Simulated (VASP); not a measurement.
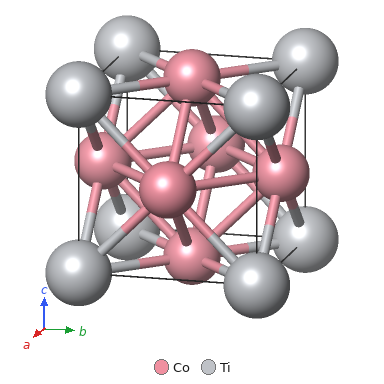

System: TiCo₃, space group Pm-3m (No. 221). The picture shows the conventional cell.

Input of the run:
```
SYSTEM = TiCo3
  ALGO = Normal
  EDIFF = 1E-6
  ENCUT = 520
  GGA = PS
  ISIF = 2
  ISMEAR = -1
  ISPIN = 2
  KPAR = 2
  LASPH = .True.
  LCHARG = .False.
  LMAXMIX = 4
  LORBIT = 11
  LREAL = .False.
  LWAVE = .False.
  MAGMOM = 2 2 2 1
  NELM = 120
  PREC = Accurate
  SIGMA = 0.05
```

Launched with:
```bash
cat potpaw_PBE.64/Co/POTCAR potpaw_PBE.64/Ti_sv/POTCAR > POTCAR
mpirun -np 2 vasp_std > vasp.out
```

Calculation (VASP 6.6.1): plane-wave DFT, collinear spins; energies at scaled volumes of the given cell, shape and fractions fixed, counted from the fit's minimum, third-order Birch-Murnaghan fit. Level: PBEsol, collinear spin.

- k mesh: 8×8×8
- occupations: Fermi–Dirac
- smearing width: 0.05 eV
- potentials: VASP PAW PBE potentials, recommended
- wave cutoff: 520 eV

Predict the energy and pressure against volume. The volume takes the values 10.49, 10.71, 10.93, 11.15, 11.37 Å³/atom.

A third-order Birch–Murnaghan fit gives V0 = 10.95 Å³/atom, B0 = 231 GPa and B′ = 4.8. The energy is 14.56 meV/atom at volume 10.49 Å³/atom and 10.93 meV/atom at 11.37 Å³/atom; the lowest computed point is at volume 10.93 Å³/atom (0.01 meV/atom), and no other minimum shows among the points. The pressure falls from 10.73 GPa at volume 10.49 Å³/atom to −8.01 GPa at 11.37 Å³/atom, and changes sign near 10.95 Å³/atom.

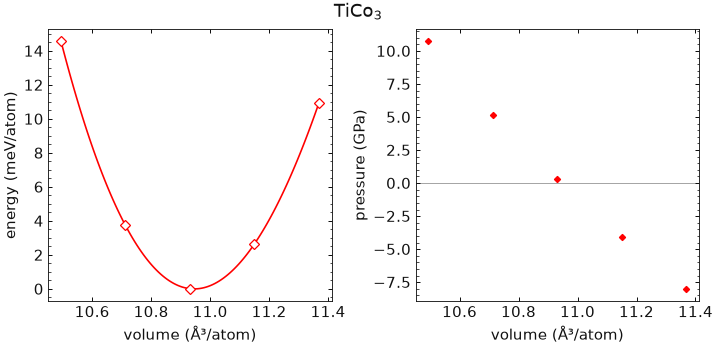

Time and hardware: 6 timed runs behind this (PBEsol equation of state; inputs of 4 atoms) took 25 s to 2.3 min of wall time each (median 28 s), on 2 MPI ranks of Intel Xeon 6975P-C (Granite Rapids). The hosts were shared, so the times are rough.
